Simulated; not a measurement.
**Field-gradient calculation of Ru2P (part 1 of 2)**

Ru2P (Pnma, 12 atoms in the cell), computed with DFT, PBE, plane-wave PAW, default files, scalar-relativistic, frozen cores, no spin polarisation.

The structure derives from a Materials Project entry. Figures and captions count atoms from 1; the log counts them from 0 in places.

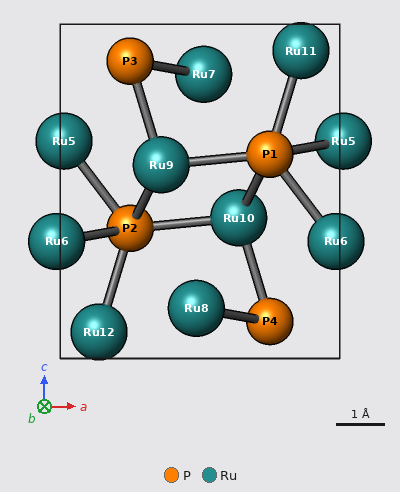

**Figure 1.** The input geometry (ball-and-stick view of the cell of the calculation, along the b axis; atoms are numbered from 1 in the order of the input). Near neighbours in the crystal (not all of them lie inside the picture): P has 7 Ru at 2.26 to 2.49 Å; Ru has 3 P at 2.29 to 2.49 Å; Ru has 4 P at 2.26 to 2.43 Å.

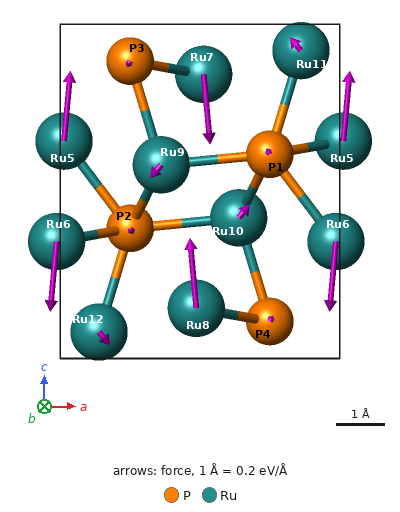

**Figure 2.** Forces on the atoms as pink arrows (ball-and-stick view of the cell of the calculation, along the b axis; atoms are numbered from 1 in the order of the input). The largest act on Ru5, Ru6, Ru7, Ru8 (0.30 eV/Å). The geometry is not a stationary point of this energy.

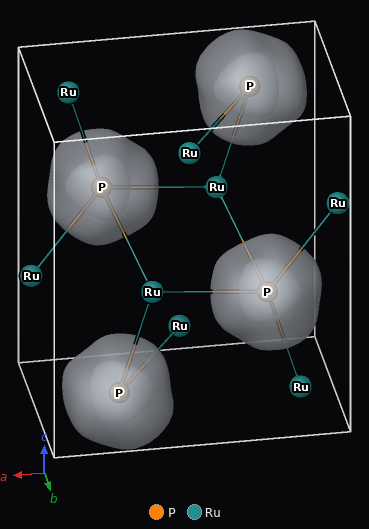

**Figure 3.** Isosurface of the electron localisation function at 0.55 (grey), seen at an oblique angle. Only the valence region is drawn (cores and ρ < 0.01 e/Å³ removed). Sticks mark near contacts. The outline is the cell set on symmetry axes. Profiles from the grid: P–Ru (2.26 Å): the ELF is about 0.50 at the midpoint. P–Ru (2.43 Å): the ELF is about 0.35 at the midpoint. The fields are those of the smooth PAW valence density.

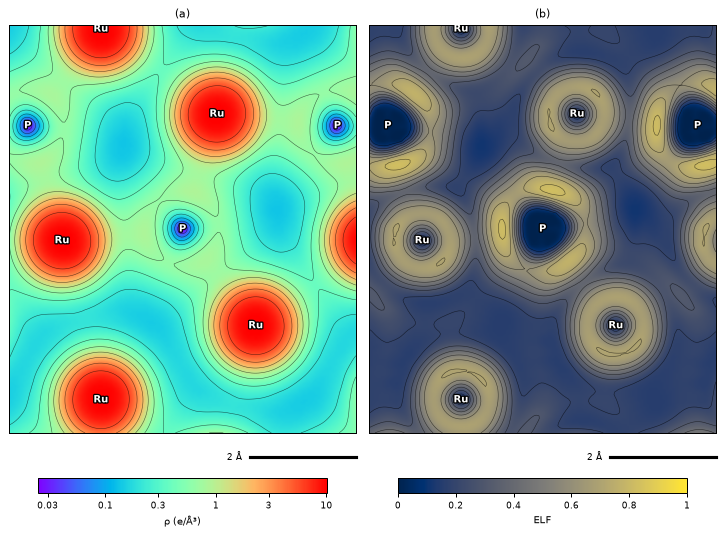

**Figure 4.** (a) valence pseudo-density; (b) ELF on the (010) plane of the conventional cell. P–Ru (2.29 Å): ρ at the midpoint is about 0.74 e/Å³; the ELF is about 0.45 at the midpoint. Away from the nuclei the density in this plane falls to 0.13 e/Å³ at its lowest. The strong features right at Ru lie inside the PAW spheres (semicore, d or f shells) and say nothing about bonding.

The input and output of the run follow.

The input:
```yaml
crystal:
  lattice:
    - [5.84423685, 0.0, 0.0]
    - [0.0, 3.86569481, 0.0]
    - [0.0, 0.0, 6.99711164]
  atoms:
    - { symbol: P, position: [0.74987527, 0.25, 0.61072608] }
    - { symbol: P, position: [0.25012473, 0.75, 0.38927392] }
    - { symbol: P, position: [0.24987527, 0.25, 0.88927392] }
    - { symbol: P, position: [0.75012473, 0.75, 0.11072608] }
    - { symbol: Ru, position: [0.01317568, 0.75, 0.65008876] }
    - { symbol: Ru, position: [0.98682432, 0.25, 0.34991124] }
    - { symbol: Ru, position: [0.51317568, 0.75, 0.84991124] }
    - { symbol: Ru, position: [0.48682432, 0.25, 0.15008876] }
    - { symbol: Ru, position: [0.36144774, 0.25, 0.57928783] }
    - { symbol: Ru, position: [0.63855226, 0.75, 0.42071217] }
    - { symbol: Ru, position: [0.86144774, 0.25, 0.92071217] }
    - { symbol: Ru, position: [0.13855226, 0.75, 0.07928783] }
kpoints:
  mp_grid: { grid: [5, 8, 5] }
scf:
  occupations: { method: fermi_dirac, width: 0.05 }
hamiltonian:
  xc: pbe
  pseudopotentials: { kind: paw, frozen_core: stored }
output:
  forces: true
  stress: true
  populations: true
  efg: { quadrupole_moments_barn: { Ru: 0.079 } }
  write_density: true
  write_potential: true
  elf: true
  volumetric_format: npy
```

Run as:
```bash
dft run input.yaml --threads 1 --pin off --max-ram 3072MiB --backend cpu --events-out ev --progress --plain --runs-dir out
```

What the program printed:
```
Ru: output.efg is read without spin–orbit coupling, which moves field gradients at and beside such atoms by some per cent and up to a factor of two; PAW files take it under magnetization.noncollinear and magnetization.spin_orbit
Engine: dft, x86_64-unknown-linux-gnu
Pseudopotentials: kind: paw
Pseudopotential: P, paw, valence charge 5, recommended cutoff 420 eV (normal), P.paw
Pseudopotential: Ru, paw, valence charge 16, recommended cutoff 420 eV (normal), Ru.paw
Functional definition: PBE
  parameter kappa = 0.804
  parameter beta = 0.06672455060314922
  exchange = pbe_x(kappa = kappa, mu = beta*pi^2/3)
  correlation = pbe_c(beta = beta)
Crystal: 12 atoms, lattice volume = 158.079 Å³
Basis set: ecut = 420 eV, 3117 PW (Γ), exchange–correlation on 80×54×96 points (8 copies of the dense FFT grid, shifted against one another)
Bands: 89, of which v1, the nominal top of the filled ones, is band 74 counted from 1 (73 counted from 0)
Symmetry: 8 space group operations
Space group: Pnma (ITA 62), of the structure as read, at distance tolerance 5.4e-5 Å
k-points: 45 of 200
Non-local potential: P, projectors of the file, l = 0: 2, l = 1: 2, l = 2: 2
Non-local potential: Ru, projectors of the file, l = 0: 3, l = 1: 2, l = 2: 2, l = 3: 1
PAW form: soft (Blöchl's): semilocal exchange-correlation on the pseudo side does not see the compensation charge
PAW one-centre angular grid: P, 110 points (default); XC on 64 Gauss nodes
PAW one-centre angular grid: Ru, 590 points (default); XC on 64 Gauss nodes
Initial density: superposition of atomic densities (neutral atoms: chi_scale 0, normalization atom), corrected by the library's trained network
Initial wavefunctions: pseudopotential atomic-orbital guess
Functional: x = pbe(κ = 0.804, μ = 0.2195149727645171), c = pbe(β = 0.06672455060314922)
SCF iter   1: F=—  HF=-50057.120024 eV  |F-HF|=—  |Δ(HF+E_count)|=         —  Δρ=1.20e-2  dr2=7.10e-2  ethr=1.77e-3  ⟨swp⟩=5.6  Hψ=14023  notcnv=0  defer=25
preconditioner: auto → Kerker (q_TF=auto, 2.699 Å⁻¹)  [metal: Δε(μ)=0.010 eV  Ē_g=6.523 eV  σ=0.050 eV  W_gap=0.05  n_scr=56 (ndim 8)  ℏωp=27.1 eV  f_vac=0.000  D(μ)=9.60/eV (n_scr^D=88)]
SCF iter   2: F=—  HF=-50057.116022 eV  |F-HF|=—  |Δ(HF+E_count)|=   4.00e-3  Δρ=6.52e-3  dr2=2.52e-2  ethr=4.80e-5  ⟨swp⟩=1.6  Hψ=4695  notcnv=0  defer=56
SCF iter   3: F=—  HF=-50057.114292 eV  |F-HF|=—  |Δ(HF+E_count)|=   1.73e-3  Δρ=5.59e-4  dr2=3.49e-4  ethr=1.70e-5  ⟨swp⟩=2.3  Hψ=6995  notcnv=0  defer=56
SCF iter   4: F=—  HF=-50057.114275 eV  |F-HF|=—  |Δ(HF+E_count)|=   1.71e-5  Δρ=1.30e-4  dr2=5.14e-5  ethr=2.36e-7  ⟨swp⟩=2.5  Hψ=7017  notcnv=0  defer=56
SCF iter   5: F=—  HF=-50057.114184 eV  |F-HF|=—  |Δ(HF+E_count)|=   9.12e-5  Δρ=3.30e-5  dr2=2.48e-6  ethr=3.47e-8  ⟨swp⟩=2.1  Hψ=6015  notcnv=0  defer=56
SCF iter   6: F=—  HF=-50057.114184 eV  |F-HF|=—  |Δ(HF+E_count)|=   3.39e-7  Δρ=8.00e-6  dr2=1.62e-7  ethr=1.67e-9  ⟨swp⟩=2.6  Hψ=6178  notcnv=0  defer=56
SCF iter   7: F=-50057.114184 eV  HF=-50057.114184 eV  |F-HF|=3.11e-9  |Δ(HF+E_count)|=   1.44e-8  Δρ=2.02e-6  dr2=7.76e-9  ethr=6.76e-11  ⟨swp⟩=12.2  Hψ=25087  notcnv=0
SCF 1 converged in 7 iterations: F = -50057.114184 eV  dr2 = 7.76e-9
  greatest PAW one-centre occupation: 0.998 electrons in one spin orbital (limit 2), on the Ru atom at site 7 (counted from 0), in its partial waves of l = 0
SCF converged after 7 iterations
Free energy (F): -50057.114184 eV
Harris-Foulkes:  -50057.114184 eV  (|F-HF|=3.11e-9)
Internal energy: -50057.031015 eV  (E = F + TS)
E sigma→0 (E₀):  -50057.072599 eV
Entropy (-TS):   -0.083169 eV (-6.931 meV/atom)
Fermi energy:    20.479682 eV
--- Per-component energies (eV) ---
  E_band       = -559.252669
  E_kinetic    = 4440.086197
  E_local      = -12041.816274  (includes V_loc(G=0)·N_el)
  E_nonlocal   = 2886.140288
  E_hartree    = 4071.674133
  E_xc         = -1783.817576
  E_vxc        = -2175.173976  (∫ρ·V_xc dr)
  E_paw        = -29969.368415  (= ΣΔE_a)
  E_vpaw       = -1811.834826  (= ΣTr[D̂ρ^β])
  E_aug_tail   = -0.001379  (compensation charges beyond the density's cutoff)
  E_ewald      = -17659.927989
  E_smearing   = -0.083169  (= −TS)
  E_closure    = 0.000000  (closes the sum)
  Σ components = -50057.114184   (vs F -50057.114184, Δ=0.00e0)
--- Forces (eV/Å), atoms counted from 1 ---
  atom   1  P     -0.01316139    -0.00000000     0.02538250
  atom   2  P      0.01316139    -0.00000000    -0.02538250
  atom   3  P     -0.01316139    -0.00000000    -0.02538250
  atom   4  P      0.01316139    -0.00000000     0.02538250
  atom   5  Ru     0.02716591    -0.00000000     0.29475917
  atom   6  Ru    -0.02716591     0.00000000    -0.29475917
  atom   7  Ru     0.02716591    -0.00000000    -0.29475917
  atom   8  Ru    -0.02716591     0.00000000     0.29475917
  atom   9  Ru    -0.04694739     0.00000000    -0.05606055
  atom  10  Ru     0.04694739     0.00000000     0.05606055
  atom  11  Ru    -0.04694739     0.00000000     0.05606055
  atom  12  Ru     0.04694739     0.00000000    -0.05606055
  max |Σ_I F_I| component: 4.86e-17 eV/Å
--- Stress (GPa, compression-positive) ---
        4.539088       0.000000       0.000000
        0.000000       3.922276       0.000000
        0.000000       0.000000       4.461035
  P = ⅓ Tr σ = 4.3075 GPa (43.075 kbar)
--- PAW observables at the nuclei: V_zz in 10²¹ V/m², potentials from the cell's mean, atoms counted from 1 ---
  atom   1  P  V_zz =    +3.028049   η = 0.4064   by run symmetry: allowed
            electrostatic potential = -1506.372355 V   contact ρ = none
  atom   2  P  V_zz =    +3.028049   η = 0.4064   by run symmetry: allowed
            electrostatic potential = -1506.372355 V   contact ρ = none
  atom   3  P  V_zz =    +3.028049   η = 0.4064   by run symmetry: allowed
            electrostatic potential = -1506.372355 V   contact ρ = none
  atom   4  P  V_zz =    +3.028049   η = 0.4064   by run symmetry: allowed
            electrostatic potential = -1506.372355 V   contact ρ = none
  atom   5  Ru V_zz =    -5.457751   η = 0.9364   by run symmetry: allowed   C_q = -10.4255 MHz
            electrostatic potential = -6802.389890 V   contact ρ = none
  atom   6  Ru V_zz =    -5.457751   η = 0.9364   by run symmetry: allowed   C_q = -10.4255 MHz
            electrostatic potential = -6802.389890 V   contact ρ = none
  atom   7  Ru V_zz =    -5.457751   η = 0.9364   by run symmetry: allowed   C_q = -10.4255 MHz
            electrostatic potential = -6802.389890 V   contact ρ = none
  atom   8  Ru V_zz =    -5.457751   η = 0.9364   by run symmetry: allowed   C_q = -10.4255 MHz
            electrostatic potential = -6802.389890 V   contact ρ = none
  atom   9  Ru V_zz =    -1.830046   η = 0.6060   by run symmetry: allowed   C_q = -3.4958 MHz
            electrostatic potential = -6802.525860 V   contact ρ = none
  atom  10  Ru V_zz =    -1.830046   η = 0.6060   by run symmetry: allowed   C_q = -3.4958 MHz
            electrostatic potential = -6802.525860 V   contact ρ = none
  atom  11  Ru V_zz =    -1.830046   η = 0.6060   by run symmetry: allowed   C_q = -3.4958 MHz
            electrostatic potential = -6802.525860 V   contact ρ = none
  atom  12  Ru V_zz =    -1.830046   η = 0.6060   by run symmetry: allowed   C_q = -3.4958 MHz
            electrostatic potential = -6802.525860 V   contact ρ = none
--- Band table (eV; the first three rows and the last of 45) ---
```

Time and hardware: the run behind this (12 atoms in its input) needed 32 s of wall time on one thread of Intel Xeon Platinum 8488C (Sapphire Rapids), with a peak memory of 0.75 GiB. The host was shared with other jobs. The program was a development build.
